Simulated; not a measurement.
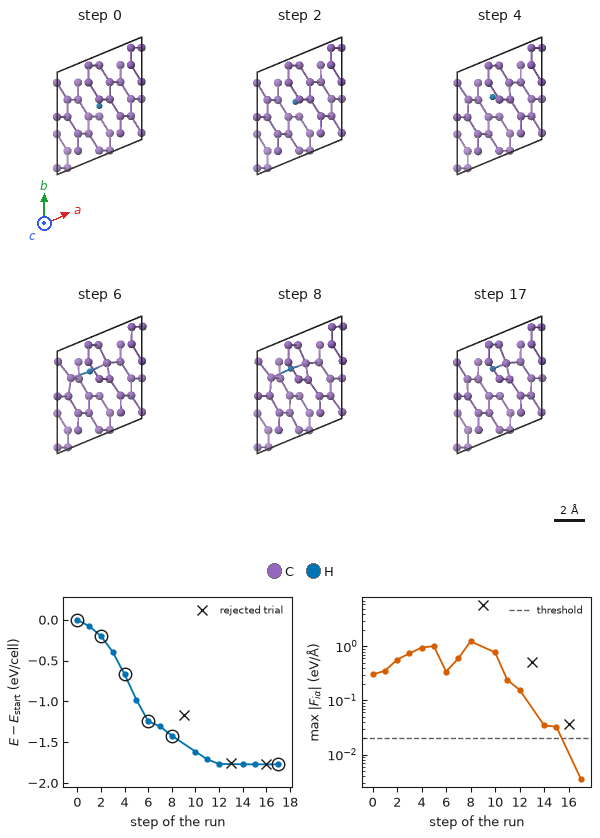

Frames of a relaxation of a defect cell of composition HC$_{32}$, marked on the history of the run. Style: ball-and-stick. Shown: the cell of the calculation, reduced to other axes (origin shifted), along the c axis. Lengths and directions refer to the drawn axes.

Case: H interstitial, charge +0, atoms relaxed.

Level of theory: DFT PBE+D3(BJ), scalar-relativistic, plane waves, PAW.

Input
```yaml
crystal:
  lattice:
    - [0.0, 0.0, 7.1348525476]
    - [-4.9294762873, 4.2690516923, 3.5674262738]
    - [-4.9294762874, -4.2690516922, 3.5674262738]
  atoms:
    - { symbol: C, position: [0.375, 0.5416666667, 0.7083333333] }
    - { symbol: C, position: [0.875, 0.5416666667, 0.7083333333] }
    - { symbol: C, position: [0.25, 0.9166666667, 0.5833333333] }
    - { symbol: C, position: [0.75, 0.9166666667, 0.5833333333] }
    - { symbol: C, position: [0.125, 0.2916666667, 0.4583333333] }
    - { symbol: C, position: [0.625, 0.2916666667, 0.4583333333] }
    - { symbol: C, position: [0.0, 0.6666666667, 0.3333333333] }
    - { symbol: C, position: [0.5, 0.6666666667, 0.3333333333] }
    - { symbol: C, position: [0.375, 0.0416666667, 0.2083333333] }
    - { symbol: C, position: [0.875, 0.0416666667, 0.2083333333] }
    - { symbol: C, position: [0.25, 0.4166666667, 0.0833333333] }
    - { symbol: C, position: [0.75, 0.4166666667, 0.0833333333] }
    - { symbol: C, position: [0.125, 0.7916666667, 0.9583333333] }
    - { symbol: C, position: [0.625, 0.7916666667, 0.9583333333] }
    - { symbol: C, position: [1.0, 0.1666666667, 0.8333333333] }
    - { symbol: C, position: [0.5, 0.1666666667, 0.8333333333] }
    - { symbol: C, position: [0.5, 0.3333333333, 0.6666666667] }
    - { symbol: C, position: [0.0, 0.3333333333, 0.6666666667] }
    - { symbol: C, position: [0.375, 0.7083333333, 0.5416666667] }
    - { symbol: C, position: [0.875, 0.7083333333, 0.5416666667] }
    - { symbol: C, position: [0.25, 0.0833333333, 0.4166666667] }
    - { symbol: C, position: [0.75, 0.0833333333, 0.4166666667] }
    - { symbol: C, position: [0.125, 0.4583333333, 0.2916666667] }
    - { symbol: C, position: [0.625, 0.4583333333, 0.2916666667] }
    - { symbol: C, position: [0.5, 0.8333333333, 0.1666666667] }
    - { symbol: C, position: [0.0, 0.8333333333, 0.1666666667] }
    - { symbol: C, position: [0.375, 0.2083333333, 0.0416666667] }
    - { symbol: C, position: [0.875, 0.2083333333, 0.0416666667] }
    - { symbol: C, position: [0.25, 0.5833333333, 0.9166666667] }
    - { symbol: C, position: [0.75, 0.5833333333, 0.9166666667] }
    - { symbol: C, position: [0.125, 0.9583333333, 0.7916666667] }
    - { symbol: C, position: [0.625, 0.9583333333, 0.7916666667] }
    - { symbol: H, position: [0.2738500443, -0.0192348422, -0.003033194] }
basis:
  ecutwfc: 420
  xc_grid: 2
kpoints:
  mp_grid: { grid: [4, 4, 4], shift: [0.0, 0.0, 0.0] }
hamiltonian:
  xc: pbe
  dispersion: d3bj
scf:
  occupations: { method: gaussian, width: 0.1 }
output:
  forces: true
  stress: false
  eigenvalues: true
  write_density: true
  write_potential: true
  elf: true
  volumetric_format: npy
relax:
  adjacent_minimum: "off"
  f_tol: 0.02
  max_steps: 60
```

Launched with:
```bash
dft run input.yaml --threads 4 --pin off --max-ram 10240MiB --backend cpu --events-out ev --progress --plain --runs-dir out
```

Q: Describe the path.

A: The atom that moves furthest is H33 (1.28 Å roughly along [−1 3 1]). Largest moves by element: H 1.28 Å, C 0.33 Å. The cell doesn't change. Some distances before and after: C14–H33 2.131 → 1.130 Å, C14–C25 1.423 → 1.487 Å, C12–C30 1.423 → 1.405 Å, C11–C27 1.423 → 1.412 Å. New near contacts form, among them: C14–H33 (2.13 → 1.13 Å). Among the angles between lasting bonds that change: C25–C14–C30 120.0° → 116.2°. After 14 accepted moves (17 points after the start) the energy has fallen by 1.770 eV per cell of the calculation. The largest force component goes from 0.3 to 0.0036 eV/Å. The line search rejected the trial steps at points 9, 13, 16 of the run, counted from 0. Cost: 11 min on 4 threads of Arm Neoverse V2, with other jobs on the host, peak memory 1.5 GiB. From step 0 to 2: H33 moves most (0.38 Å), energy −0.196 eV per cell of the calculation. From step 2 to 4: H33 moves most (0.40 Å), energy −0.471 eV per cell of the calculation. From step 4 to 6: H33 moves most (0.39 Å), energy −0.575 eV per cell of the calculation. From step 6 to 8: H33 moves most (0.25 Å), energy −0.176 eV per cell of the calculation. From step 8 to 17: C13 moves most (0.32 Å), energy −0.352 eV per cell of the calculation.

```tsv
step	E − E(0), meV/atom	largest force component, eV/Å	note
0	0.00	0.3027	
1	-2.30	0.3525	
2	-5.94	0.5649	
3	-11.88	0.7418	
4	-20.21	0.9450	
5	-29.58	1.0099	
6	-37.65	0.3409	
7	-39.55	0.5984	
8	-43.00	1.2346	
9	-35.34	5.7009	rejected
10	-48.91	0.7736	
11	-51.80	0.2382	
12	-53.49	0.1574	
13	-53.20	0.5121	rejected
14	-53.62	0.0346	
15	-53.65	0.0327	
16	-53.65	0.0367	rejected
17	-53.65	0.0036
```

Limits of the set-up: the periodic images lie only 7.1 Å apart, so the values are limited by the cell's size.
